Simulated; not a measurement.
**Band-structure calculation of LaGaO3 (part 1 of 2)**

The run: band-structure calculation of LaGaO3 (Pnma, 20 atoms in the cell). Method and program: DFT r2SCAN, scalar-relativistic, plane waves, PAW, no spin polarisation.

The structure derives from an entry of the Crystallography Open Database. Figures and captions count atoms from 1; the log counts them from 0 in places.

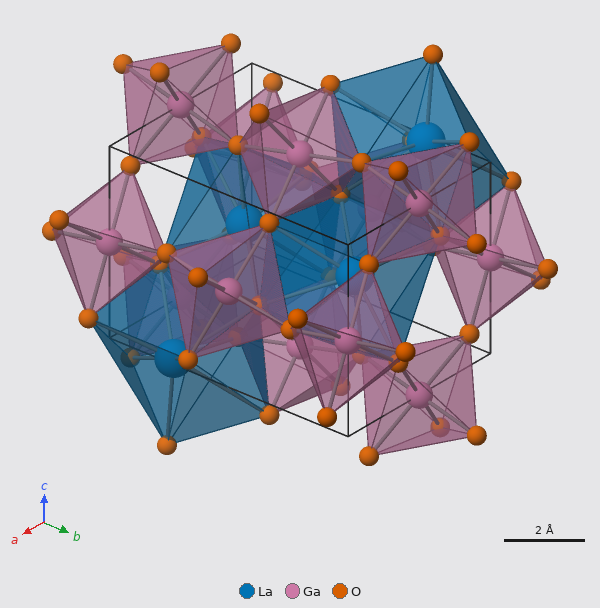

Figure 1. The structure as given in the input (polyhedral view of the cell of the calculation, seen at an oblique angle; polyhedra are completed across the faces of the cell).

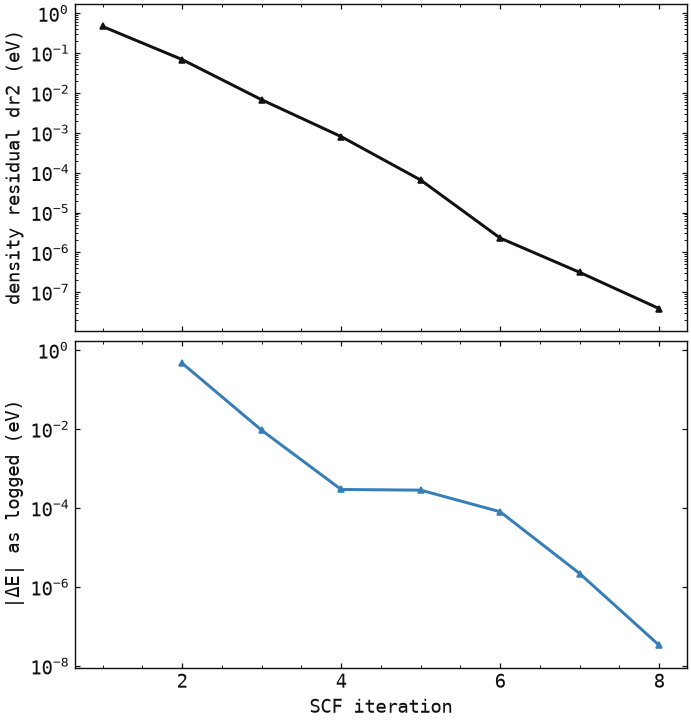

Figure 2. Convergence of the self-consistent field: density residual dr2 and size of the energy change against the SCF iteration. The residual falls at every step.

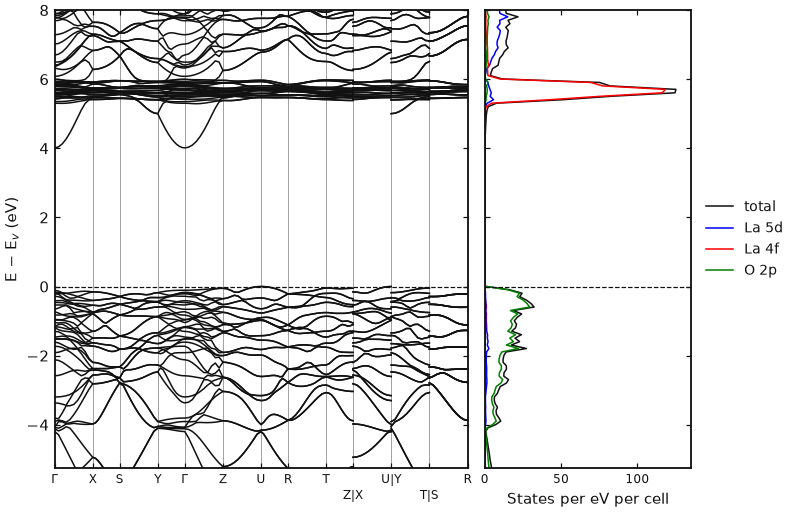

Figure 3. Band structure along Γ–X–S–Y–Γ–Z–U–R–T–Z|X–U|Y–T|S–R and density of states (projected on Löwdin-orthogonalised atomic shells), with energies from the valence-band top. There is a gap of 4.01 eV on this path, indirect, from U to Γ.

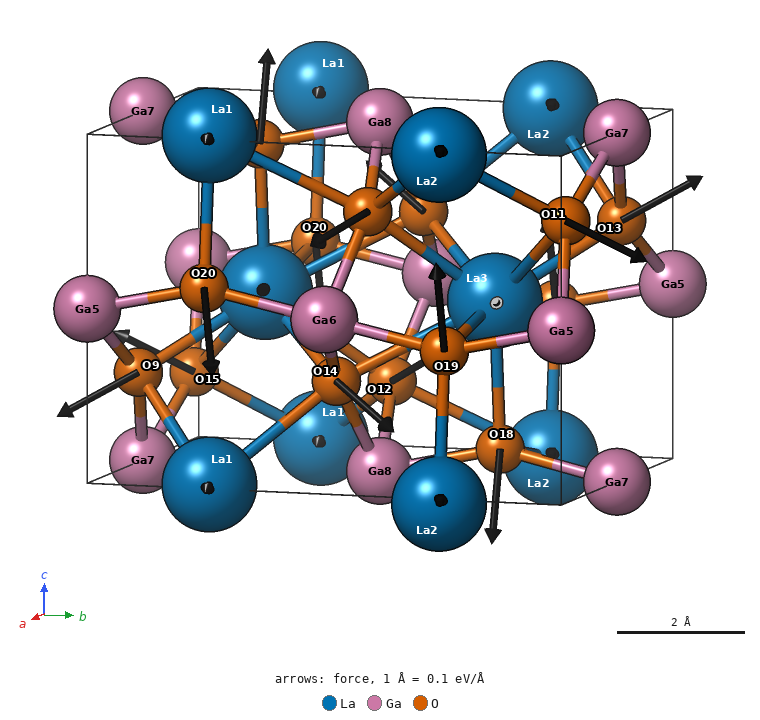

Figure 4. Forces on the atoms as black arrows (ball-and-stick view of the cell of the calculation, seen slightly off an axis; atoms are numbered from 1 in the order of the input). The largest act on all 12 O atoms (0.15 eV/Å). The geometry is not a stationary point of this energy.

The input and output of the run follow.

### Input
```yaml
crystal:
  lattice:
    - [5.5864260318, 0.0, 0.0]
    - [0.0, 7.8780517218, 0.0]
    - [0.0, 0.0, 5.5597968037]
  atoms:
    - { symbol: La, position: [0.9670361937, 0.25, 0.0077238734] }
    - { symbol: La, position: [0.0329638063, 0.75, 0.9922761266] }
    - { symbol: La, position: [0.5329638063, 0.75, 0.5077238734] }
    - { symbol: La, position: [0.4670361937, 0.25, 0.4922761266] }
    - { symbol: Ga, position: [0.0, 0.0, 0.5] }
    - { symbol: Ga, position: [0.0, 0.5, 0.5] }
    - { symbol: Ga, position: [0.5, 0.0, 0.0] }
    - { symbol: Ga, position: [0.5, 0.5, 0.0] }
    - { symbol: O, position: [0.7159996446, 0.041093451, 0.2830684537] }
    - { symbol: O, position: [0.2840003554, 0.541093451, 0.7169315463] }
    - { symbol: O, position: [0.7840003554, 0.958906549, 0.7830684537] }
    - { symbol: O, position: [0.2159996446, 0.458906549, 0.2169315463] }
    - { symbol: O, position: [0.2840003554, 0.958906549, 0.7169315463] }
    - { symbol: O, position: [0.7159996446, 0.458906549, 0.2830684537] }
    - { symbol: O, position: [0.2159996446, 0.041093451, 0.2169315463] }
    - { symbol: O, position: [0.7840003554, 0.541093451, 0.7830684537] }
    - { symbol: O, position: [0.515109186, 0.25, 0.9236472896] }
    - { symbol: O, position: [0.484890814, 0.75, 0.0763527104] }
    - { symbol: O, position: [-0.015109186, 0.75, 0.4236472896] }
    - { symbol: O, position: [1.015109186, 0.25, 0.5763527104] }
basis:
  ecutwfc: 500
kpoints:
  mp_grid: { grid: [4, 4, 4] }
  band_path:
    path:
      - [[0.0, 0.0, 0.0], [0.5, 0.0, 0.0], [0.5, 0.5, 0.0], [0.0, 0.5, 0.0], [0.0, 0.0, 0.0], [0.0, 0.0, 0.5], [0.5, 0.0, 0.5], [0.5, 0.5, 0.5], [0.0, 0.5, 0.5], [0.0, 0.0, 0.5]]
      - [[0.5, 0.0, 0.0], [0.5, 0.0, 0.5]]
      - [[0.0, 0.5, 0.0], [0.0, 0.5, 0.5]]
      - [[0.5, 0.5, 0.0], [0.5, 0.5, 0.5]]
    npoints: 10
hamiltonian:
  xc: r2scan
scf:
  occupations: { method: gaussian, width: 0.02 }
  n_extra_bands: 50
output:
  forces: true
  stress: true
  eigenvalues: true
  populations: true
  dos: { projected: true, de: 0.02, nscf_kmesh: { grid: [6, 6, 6] } }
  bader: false
```

Command:
```bash
dft run input.yaml --threads 8 --pin off --max-ram 22528MiB --backend cpu --events-out ev --progress --plain --runs-dir out
```

### Log
```
La: projections on atomic orbitals take those of the free atom [Kr 4d10] 4f0 5s2 5p6 5d1 6s2, of charge +0.00 (hamiltonian.pseudopotentials.projection_atoms); the dataset's partial waves leave at most 1.9e-5 of an orbital's norm unspanned inside its sphere
scf.n_extra_bands = 50 over 84 filled bands (N_el = 168.0): the run solves 134 bands
Engine: dft, x86_64-unknown-linux-gnu
Pseudopotentials: kind: paw
Pseudopotential: La, paw, valence charge 11, recommended cutoff 500 eV (meta_gga), La.paw
Pseudopotential: Ga, paw, valence charge 13, recommended cutoff 500 eV (meta_gga), Ga.paw
Pseudopotential: O, paw, valence charge 6, recommended cutoff 500 eV (meta_gga), O.paw
Functional definition: r2SCAN
  parameter k0 = 0.174
  parameter k1 = 0.065
  parameter a1 = 4.9479
  exchange = r2scan_x(k0 = k0, k1 = k1, a1 = a1)
  correlation = r2scan_c
Crystal: 20 atoms, lattice volume = 244.688 Å³
Basis set: ecut = 500 eV, 6233 PW (Γ), exchange–correlation on 180×240×180 points (64 copies of the dense FFT grid, shifted against one another)
Bands: 134, of which v1, the nominal top of the filled ones, is band 84 counted from 1 (83 counted from 0)
Symmetry: 8 space group operations
Space group: Pnma (ITA 62), of the structure as read, at distance tolerance 6.3e-5 Å
k-points: 27 of 64
Non-local potential: La, projectors of the file, l = 0: 3, l = 1: 2, l = 2: 2, l = 3: 3
Non-local potential: Ga, projectors of the file, l = 0: 2, l = 1: 2, l = 2: 3, l = 3: 1
Non-local potential: O, projectors of the file, l = 0: 2, l = 1: 2, l = 2: 1
PAW form: soft (Blöchl's): semilocal exchange-correlation on the pseudo side does not see the compensation charge
PAW frozen core: La, regenerated for the run's functional (the file was generated under x = pbe(κ = 0.804, μ = 0.2195149727645171), c = pbe(β = 0.06672455060314922))
PAW frozen core: Ga, regenerated for the run's functional (the file was generated under x = pbe(κ = 0.804, μ = 0.2195149727645171), c = pbe(β = 0.06672455060314922))
PAW frozen core: O, regenerated for the run's functional (the file was generated under x = pbe(κ = 0.804, μ = 0.2195149727645171), c = pbe(β = 0.06672455060314922))
PAW one-centre angular grid: La, 974 points (default); XC on 160 Gauss nodes
PAW one-centre angular grid: Ga, 590 points (default); XC on 160 Gauss nodes
PAW one-centre angular grid: O, 302 points (default); XC on 160 Gauss nodes
Initial density: superposition of atomic densities (neutral atoms: chi_scale 0, normalization atom), corrected by the library's trained network
Initial wavefunctions: pseudopotential atomic-orbital guess
Functional: x = r2scan, c = r2scan; τ floored in thin density (d = 2e-4 eV/Å³)
SCF iter   1: F=—  HF=-47070.249959 eV  |F-HF|=—  |Δ(HF+E_count)|=         —  Δρ=1.38e-2  dr2=4.67e-1  dr2_τ=7.50e-1  ethr=1.77e-3  ⟨swp⟩=5.3  Hψ=13716  notcnv=0  defer=253
preconditioner: auto → Resta (q_TF=auto, 2.563 Å⁻¹)  ε∞=4.3  [insulator: Δε(μ)=3.976 eV  Ē_g=16.921 eV  σ=0.020 eV  W_gap=1.00  n_scr=66 (ndim 8)  ℏωp=30.8 eV  f_vac=0.000  D(μ)=0.00/eV (n_scr^D=0)  ε∞_Penn≈4.3]
SCF iter   2: F=—  HF=-47070.717455 eV  |F-HF|=—  |Δ(HF+E_count)|=   4.67e-1  Δρ=6.37e-3  dr2=6.91e-2  dr2_τ=7.92e-3  ethr=2.78e-4  ⟨swp⟩=3.0  Hψ=6781  notcnv=0  defer=994
SCF iter   3: F=—  HF=-47070.708127 eV  |F-HF|=—  |Δ(HF+E_count)|=   9.33e-3  Δρ=2.64e-3  dr2=6.77e-3  dr2_τ=6.09e-4  ethr=4.11e-5  ⟨swp⟩=4.9  Hψ=5880  notcnv=0  defer=994
SCF iter   4: F=—  HF=-47070.707833 eV  |F-HF|=—  |Δ(HF+E_count)|=   2.95e-4  Δρ=5.50e-4  dr2=8.06e-4  dr2_τ=1.03e-4  ethr=4.03e-6  ⟨swp⟩=2.7  Hψ=5173  notcnv=0  defer=994
SCF iter   5: F=—  HF=-47070.707548 eV  |F-HF|=—  |Δ(HF+E_count)|=   2.84e-4  Δρ=2.29e-4  dr2=6.55e-5  dr2_τ=1.07e-5  ethr=4.80e-7  ⟨swp⟩=2.0  Hψ=4863  notcnv=0  defer=994
SCF iter   6: F=—  HF=-47070.707468 eV  |F-HF|=—  |Δ(HF+E_count)|=   8.04e-5  Δρ=3.83e-5  dr2=2.29e-6  dr2_τ=2.68e-7  ethr=3.90e-8  ⟨swp⟩=2.0  Hψ=6241  notcnv=0  defer=994
SCF iter   7: F=—  HF=-47070.707470 eV  |F-HF|=—  |Δ(HF+E_count)|=   2.19e-6  Δρ=1.26e-5  dr2=3.16e-7  dr2_τ=3.50e-8  ethr=1.36e-9  ⟨swp⟩=2.0  Hψ=4892  notcnv=0  defer=994
SCF iter   8: F=-47070.707470 eV  HF=-47070.707470 eV  |F-HF|=2.37e-8  |Δ(HF+E_count)|=   3.33e-8  Δρ=4.51e-6  dr2=3.89e-8  dr2_τ=5.52e-9  ethr=5.95e-11  ⟨swp⟩=9.1  Hψ=16881  notcnv=0
SCF 1 converged in 8 iterations: F = -47070.707470 eV  dr2 = 3.89e-8
  greatest PAW one-centre occupation: 0.997 electrons in one spin orbital (limit 2), on the Ga atom at site 4 (counted from 0), in its partial waves of l = 2
NSCF: frozen V_eff on 124 k-points
NSCF: frozen V_eff on 64 k-points
SCF converged after 8 iterations
Free energy (F): -47070.707470 eV
Harris-Foulkes:  -47070.707470 eV  (|F-HF|=2.37e-8)
Internal energy: -47070.707470 eV  (E = F + TS)
E sigma→0 (E₀):  -47070.707470 eV
Fermi energy:    12.232221 eV
--- Per-component energies (eV) ---
  E_band       = 55.301317
  E_kinetic    = 3351.873767
  E_local      = -12030.921655  (includes V_loc(G=0)·N_el)
  E_nonlocal   = 2694.301596
  E_hartree    = 5270.919690
  E_xc         = -1660.799285
  E_vxc        = -2148.668848  (∫ρ·V_xc dr)
  E_paw        = -31734.017616  (= ΣΔE_a)
  E_vpaw       = -2477.824587  (= ΣTr[D̂ρ^β])
  E_aug_tail   = 0.011695  (compensation charges beyond the density's cutoff)
  E_vtau       = 124.684937  (kinetic-family band-sum trace: ∫τ·v_τ [+ j·A + Jᵃ·Aᵃ] dr)
  E_ewald      = -12959.354141
  E_core_change = -2.721521  (= ΣΔE_core)
  E_smearing   = -0.000000  (= −TS)
  E_closure    = 0.000000  (closes the sum)
  Σ components = -47070.707470   (vs F -47070.707470, Δ=0.00e0)
--- Forces (eV/Å), atoms counted from 1 ---
  atom   1  La     0.02336513     0.00000000    -0.01230953
  atom   2  La    -0.02336513     0.00000000     0.01230953
  atom   3  La    -0.02336513    -0.00000000    -0.01230953
  atom   4  La     0.02336513     0.00000000     0.01230953
  atom   5  Ga    -0.00000000    -0.00000000     0.00000000
  atom   6  Ga     0.00000000    -0.00000000     0.00000000
  atom   7  Ga    -0.00000000    -0.00000000    -0.00000000
  atom   8  Ga    -0.00000000    -0.00000000     0.00000000
  atom   9  O      0.06014103    -0.11633968    -0.06842187
  atom  10  O     -0.06014103    -0.11633968     0.06842187
  atom  11  O     -0.06014103     0.11633968    -0.06842187
  atom  12  O      0.06014103     0.11633968     0.06842187
  atom  13  O     -0.06014103     0.11633968     0.06842187
  atom  14  O      0.06014103     0.11633968    -0.06842187
  atom  15  O      0.06014103    -0.11633968     0.06842187
  atom  16  O     -0.06014103    -0.11633968    -0.06842187
  atom  17  O     -0.04226717     0.00000000     0.14717956
  atom  18  O      0.04226717     0.00000000    -0.14717956
  atom  19  O      0.04226717     0.00000000     0.14717956
  atom  20  O     -0.04226717    -0.00000000    -0.14717956
  max |Σ_I F_I| component: 2.78e-17 eV/Å
```

The r2SCAN single point behind this (20 atoms in its input) took 53 s on 8 threads of Intel Xeon Platinum 8488C (Sapphire Rapids), with a peak memory of 4.2 GiB. The host was shared, so the time is rough. The program was a development build.
